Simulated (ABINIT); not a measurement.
```yaml
crystal:
  lattice:
    - [5.16600, 0.00000, 0.00000]
    - [0.00000, 5.16600, 0.00000]
    - [0.00000, 0.00000, 5.16600]
  atoms:
    - { symbol: Sc, position: [0.50000, 0.00000, 0.00000] }
    - { symbol: Sc, position: [0.00000, 0.50000, 0.00000] }
    - { symbol: Sc, position: [0.00000, 0.00000, 0.50000] }
    - { symbol: Sc, position: [0.50000, 0.50000, 0.50000] }
    - { symbol: S, position: [0.00000, 0.00000, 0.00000] }
    - { symbol: S, position: [0.50000, 0.50000, 0.00000] }
    - { symbol: S, position: [0.50000, 0.00000, 0.50000] }
    - { symbol: S, position: [0.00000, 0.50000, 0.50000] }
```

Space group Fm-3m; computed pressure about 3 GPa in this cell.

All numbers below come from ABINIT 10.8.3, ABINIT Kohn-Sham DFT of a periodic cell, r2SCAN, JTH PAW PBE v2.0.

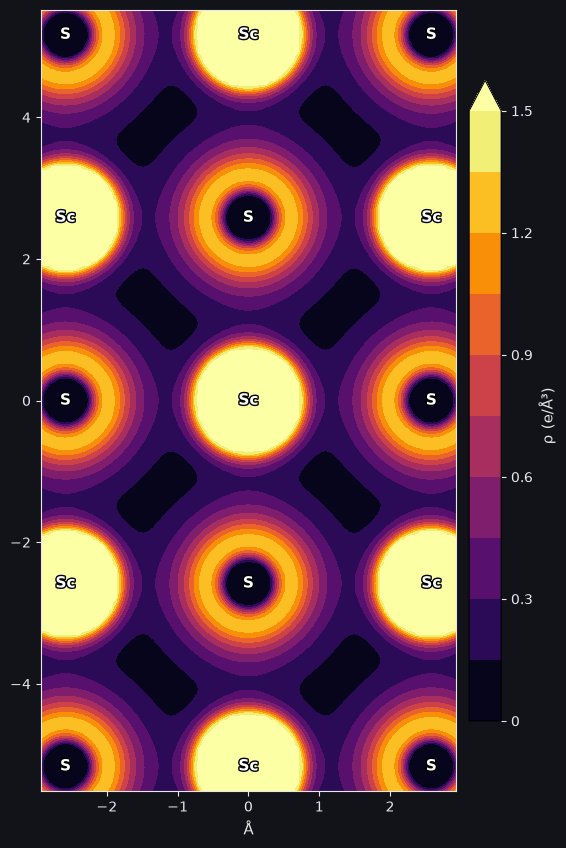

ScS. Valence charge density (pseudo) on the (010) plane of the conventional cell.

In a PAW calculation such maps are meaningful between the atoms, not at the nuclei.

What do the fields say about this system?

Atoms in the plane: Sc and S. Sc–S (2.58 Å): ρ is about 0.31 e/Å³ halfway. Between the atoms the lowest density in this plane is 0.11 e/Å³.

The r2SCAN single point behind this (2 atoms in its input) took 27 s (wall time) on one thread of Arm Neoverse V2. The command was `abinit run.abi > log 2>&1`. The host was shared with other jobs.
